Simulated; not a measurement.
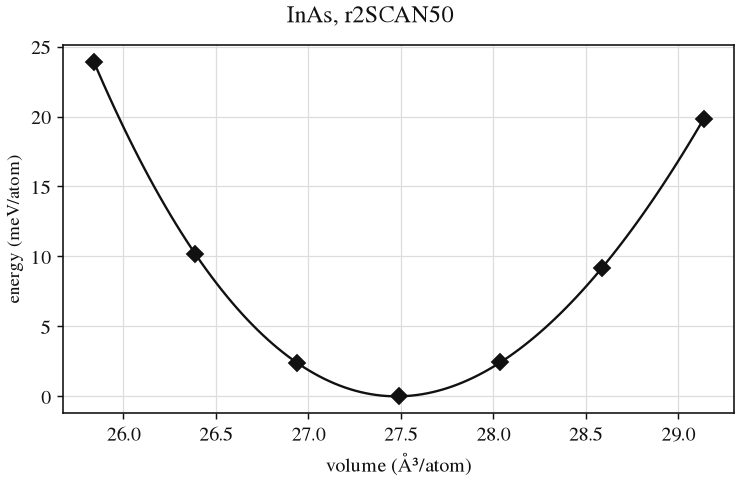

The figure shows the energy against volume for InAs, space group F-43m (No. 216).

Starting cell:
```cif
data_structure
_symmetry_space_group_name_H-M 'P 1'
_symmetry_Int_Tables_number 1
_cell_length_a 4.2681
_cell_length_b 4.2681
_cell_length_c 4.2681
_cell_angle_alpha 60.000
_cell_angle_beta 60.000
_cell_angle_gamma 60.000
_cell_volume 54.98
loop_
_atom_site_label
_atom_site_type_symbol
_atom_site_fract_x
_atom_site_fract_y
_atom_site_fract_z
_atom_site_occupancy
In1 In 0.00000 0.00000 0.00000 1
As1 As 0.75000 0.75000 0.75000 1
```

Computed with an electronic-structure code: plane-wave DFT, no spin polarisation; energies at scaled volumes of the given cell, shape and fractions fixed, counted from the fit's minimum, third-order Birch-Murnaghan fit. Level: r2SCAN50.

```tsv
setting	value
k mesh	4×4×4
occupations	Fermi–Dirac
smearing width	0.05 eV
potentials	built-in PAW
wave cutoff	500 eV
density cutoff	2000 eV
```

From this curve and the settings, what does the calculation give for the pressure at the same points?

The pressure falls from 4.95 GPa at volume 25.84 Å³/atom to −3.63 GPa at 29.14 Å³/atom, and changes sign near 27.47 Å³/atom.

```
volume (Å³/atom)  pressure (GPa)
           25.84            4.95
           26.39            3.11
           26.94            1.45
           27.49           -0.04
           28.04           -1.37
           28.59           -2.56
           29.14           -3.63
```

Keep in mind: coarse k mesh.

Run time: the r2SCAN50 equation of state behind this (2 atoms in its input) needed 2.1 min (wall time) on 2 threads of Arm Neoverse V2. The host was shared, and the program was a development build.
